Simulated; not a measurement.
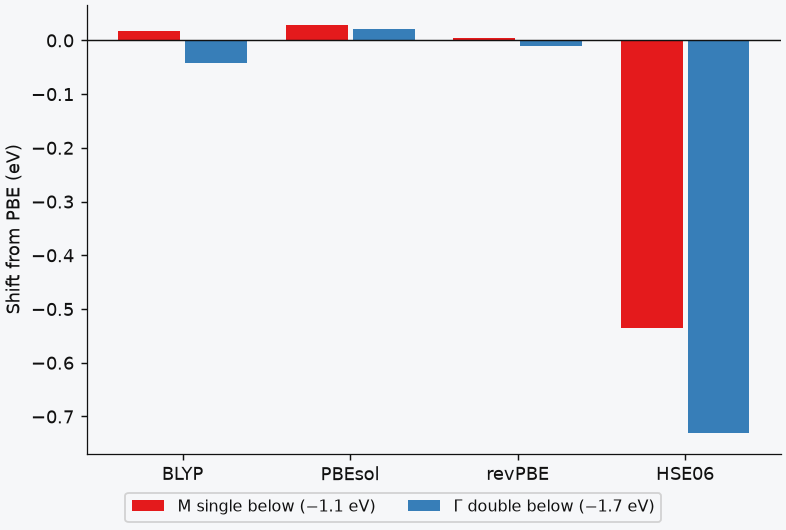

Levels near the Fermi level of CdI2-type TiTe2, space group P-3m1, 3 atoms in the cell (a = 3.777 Å, c = 6.498 Å (hexagonal axes)), a metal, by five methods on one cell, as shifts from PBE. Each level is counted from the Fermi level of its run and named by k point, degeneracy (spin aside) and side; the legend gives its PBE energy.

Which method departs most from PBE, and how?

HSE06: it moves M single below by −0.54 eV and Γ double below by −0.73 eV. Exact exchange pushes filled levels down from the Fermi level and so widens the occupied bands. At these levels the other methods stay within 0.04 eV of PBE.

| method | M single below (eV) | Γ double below (eV) |
| --- | --- | --- |
| BLYP | −1.12 | −1.71 |
| PBE | −1.14 | −1.67 |
| PBEsol | −1.11 | −1.65 |
| revPBE | −1.14 | −1.68 |
| HSE06 | −1.68 | −2.40 |

Settings. BLYP: built-in PAW, 8×8×4 k mesh, 420 eV cutoff, Fermi-Dirac smearing of 0.05 eV. PBE: built-in PAW, 6×6×3 k mesh, 420 eV cutoff, Fermi-Dirac smearing of 0.05 eV. PBEsol: built-in PAW, 8×8×4 k mesh, 420 eV cutoff, Fermi-Dirac smearing of 0.05 eV. revPBE: built-in PAW, 8×8×4 k mesh, 420 eV cutoff, Fermi-Dirac smearing of 0.05 eV. HSE06: built-in PAW, 6×6×4 k mesh, 420 eV cutoff, Fermi-Dirac smearing of 0.05 eV. No run carries moments or holds spin-orbit coupling.

Spin-orbit coupling is left out, which matters for Te. BLYP, PBEsol, revPBE and HSE06: the PAW data sets were made with another functional. BLYP, PBE, PBEsol and revPBE: the k mesh is thin for a metal, so its Fermi level is uncertain. HSE06: the k mesh is thin for exact exchange. The meshes or smearings differ, which moves the Fermi levels.

Wall time of the runs with 3 atoms in the input: PBE single point, 1 s on 2 threads; BLYP band structure, 2.6 s on 2 threads; PBEsol band structure, 2.8 s on 2 threads; revPBE band structure, 3.4 s on 2 threads; HSE06 band structure, 92 s on one NVIDIA H100 GPU, with 2 threads. They ran on 2 threads of various AMD EPYC, Arm Neoverse and Intel Xeon processors, plus one NVIDIA H100 GPU for one of the runs. This isn't a like-for-like benchmark. The hosts were shared, and the program was a development build.
